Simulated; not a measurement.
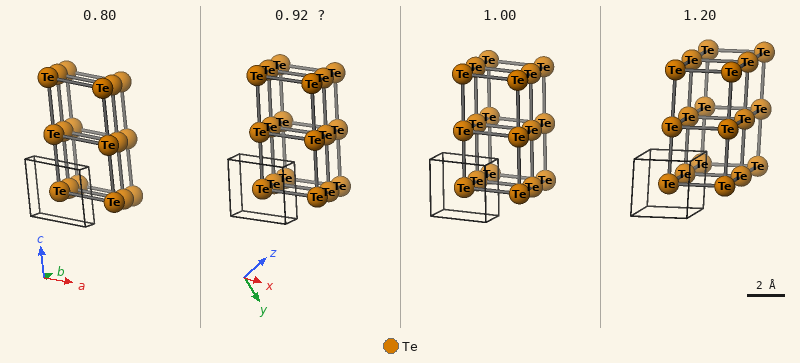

Energy scan for solid Te (R-3m), in which the ratio of the cell's length along z to its lengths across, counted as 1 for the reference, is changed at fixed volume (a c/a path), with the atoms kept at their fractional coordinates. x, y and z are the Cartesian axes of the input. A ball-and-stick model of the cell of the calculation, repeated 2 × 3 × 3 with one cell outlined, seen slightly off an axis.

These are results of an electronic-structure code, DFT r2SCAN, scalar-relativistic, plane waves, PAW, not measurements. (plane-wave cutoff 500 eV; k-point mesh 18 × 18 × 18; occupations gaussian; smearing width 0.15 eV; no spin polarisation). Energies (free energies at the smearing named) are counted from the cell as listed in its source, which wasn't relaxed.

```
axial ratio over its reference value  energy change (meV/atom)
                                0.80                      41.1
                                0.85                      19.4
                                0.92                         ?
                                0.96                       1.4
                                1.00                       0.0
                                1.05                      −0.2
                                1.10                      −0.1
                                1.20                       0.2
```

> Estimate the missing energy from the other rows, and compare with the calculation.

A straight line between the two neighbours gives 7.9 meV/atom. A cubic through the four nearest rows (0.80, 0.85, 0.96, 1.00) gives, with Lagrange weights, (−0.1400)(41.1) + (0.4655)(19.4) + (0.9545)(1.4) + (−0.2800)(0.0) = 4.6 meV/atom. The calculation gives 4.8 meV/atom, so the cubic is 0.2 meV/atom too low and the straight line 3.1 meV/atom too high, as the curve bends upwards here.

The whole profile:

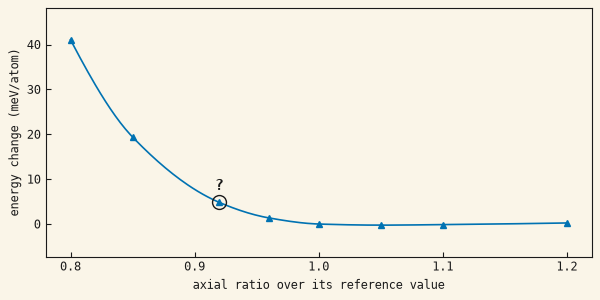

Cost: 8 of the runs behind this (r2SCAN single point) took 10 to 11 s of wall time each (median 10 s), on one thread (processor not recorded). The program was a development build.
